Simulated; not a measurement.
Consider InGaSbAs (interface cell).

```yaml
crystal:
  lattice:
    - [4.30449, 0.00000, 0.00016]
    - [0.00000, 6.08747, -0.00003]
    - [21.52323, -30.43646, 21.57959]
  atoms:
    - { symbol: In, position: [0.38017, 0.60268, 0.02397] }
    - { symbol: As, position: [0.89166, 0.34062, 0.02167] }
    - { symbol: In, position: [0.38988, 0.59087, 0.12202] }
    - { symbol: As, position: [0.88272, 0.34855, 0.12345] }
    - { symbol: In, position: [0.38745, 0.59263, 0.22251] }
    - { symbol: As, position: [0.88745, 0.34257, 0.22251] }
    - { symbol: In, position: [0.38502, 0.59574, 0.32300] }
    - { symbol: As, position: [0.89219, 0.33909, 0.32156] }
    - { symbol: In, position: [0.39475, 0.58810, 0.42105] }
    - { symbol: As, position: [0.88325, 0.34904, 0.42335] }
    - { symbol: Ga, position: [0.39986, 0.61846, 0.52003] }
    - { symbol: Sb, position: [0.88367, 0.38432, 0.52327] }
    - { symbol: Ga, position: [0.38568, 0.63351, 0.62287] }
    - { symbol: Sb, position: [0.89364, 0.37415, 0.62127] }
    - { symbol: Ga, position: [0.38746, 0.63238, 0.72251] }
    - { symbol: Sb, position: [0.88746, 0.38101, 0.72251] }
    - { symbol: Ga, position: [0.38923, 0.62996, 0.82215] }
    - { symbol: Sb, position: [0.88128, 0.38650, 0.82374] }
    - { symbol: Ga, position: [0.37505, 0.64326, 0.92499] }
    - { symbol: Sb, position: [0.89124, 0.37675, 0.92175] }
```

Level of theory: DFT PBEsol, scalar-relativistic, plane waves, PAW.

Q: What will maps of the valence pseudo-density and electron localisation function show?

A: In–As (2.64 Å): ρ at the midpoint is about 0.41 e/Å³; the ELF peaks at about 0.75 between the atoms.

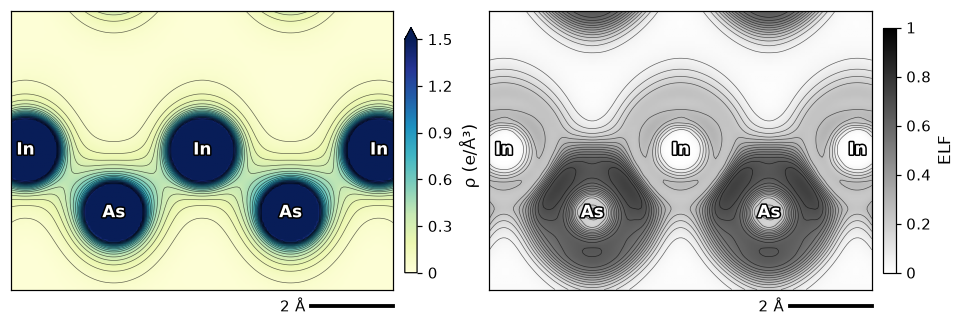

Computed valence pseudo-density and electron localisation function on the (001) plane of the calculation cell, in this order. 

Run time: the PBEsol cell relaxation behind this (20 atoms in its input) took 61 min (wall time) on 2 threads of Arm Neoverse V1, with a peak memory of 3.9 GiB. Launch command: `dft run input.yaml --threads 2 --pin off --max-ram 5120MiB --backend cpu --events-out ev --progress --plain --runs-dir out`. The host was shared, and the program was a development build.
